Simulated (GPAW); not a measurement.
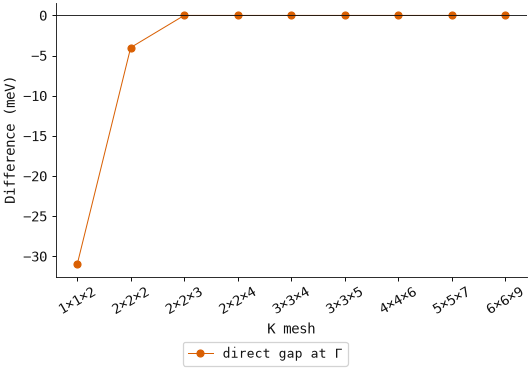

Gaps of rutile-type CaCl2, space group P4_2/mnm (No. 136), 6 atoms in the cell (a = 6.405 Å, c = 4.184 Å (tetragonal axes)) as the k mesh is raised, all else fixed. The plot shows differences from the last run. Method: PBE, GPAW PAW data sets (gpaw-data 1.2.1), newer versions, no spin polarisation, no spin-orbit coupling, 600 eV cutoff, Fermi-Dirac smearing of 0.05 eV (GPAW).

Q: Which k mesh is enough for 10 meV?

A: The direct gap at Γ starts −31 meV from the last run and stays within 10 meV of it from 2×2×2 on.

```csv
k mesh,direct gap at Γ (eV)
1×1×2,5.304
2×2×2,5.331
2×2×3,5.335
2×2×4,5.335
3×3×4,5.335
3×3×5,5.335
4×4×6,5.335
5×5×7,5.335
6×6×9,5.335
```

LDA, GGA and most meta-GGA functionals understate gaps. The cell comes from a database of computed structures, and whether it is the stable form of this composition wasn't checked.

Run times: 9 timed runs behind this needed 15 s to 4.9 min of wall time each (median 59 s), on one thread of Arm Neoverse V1. The hosts were shared with other jobs.
